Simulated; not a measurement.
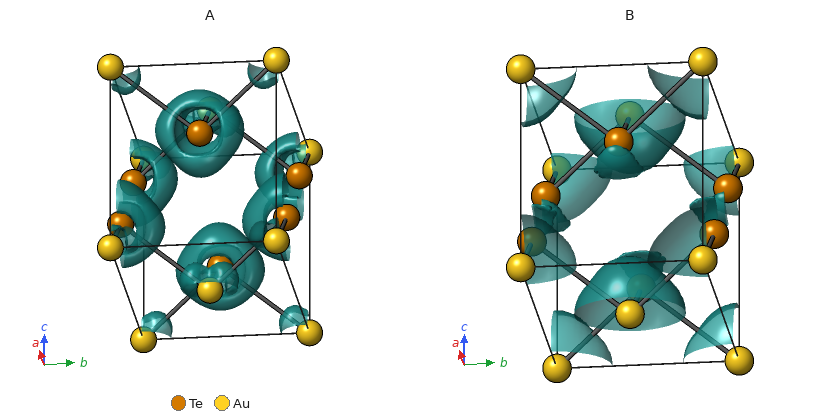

Te$_{2}$Au: densities of the states in two energy windows, as isosurfaces (each at a level of its own) in the conventional cell.

Space group C2/m. Spin-orbit coupling, left out here, splits and shifts the levels of such heavy elements, by tenths of an eV up to several eV.

The calculation used DFT PBE, scalar-relativistic, plane waves, PAW.

The plotted fields are those of the smooth pseudo-waves, so they aren't physical inside the PAW spheres.

The windows, about the Fermi level, are −4.5 to −2.2 eV and 0.0 to +1.2 eV. Which panel shows which?

Answer. Panel A: 0.0 to +1.2 eV, the empty states just over the Fermi level, mainly Te 5p (85 %) and Au 5d (10 %).
Panel B: −4.5 to −2.2 eV, the middle third of the occupied valence band, mainly Au 5d (55 %) and Te 5p (35 %).
The characters are Löwdin shares on a minimal set of atomic orbitals.

Timing: of two timed runs behind this (inputs of 3 atoms), the shorter took 34 s of wall time and the longer 70 s, on one thread of Arm Neoverse N1. The hosts were shared with other jobs. The program was a development build.
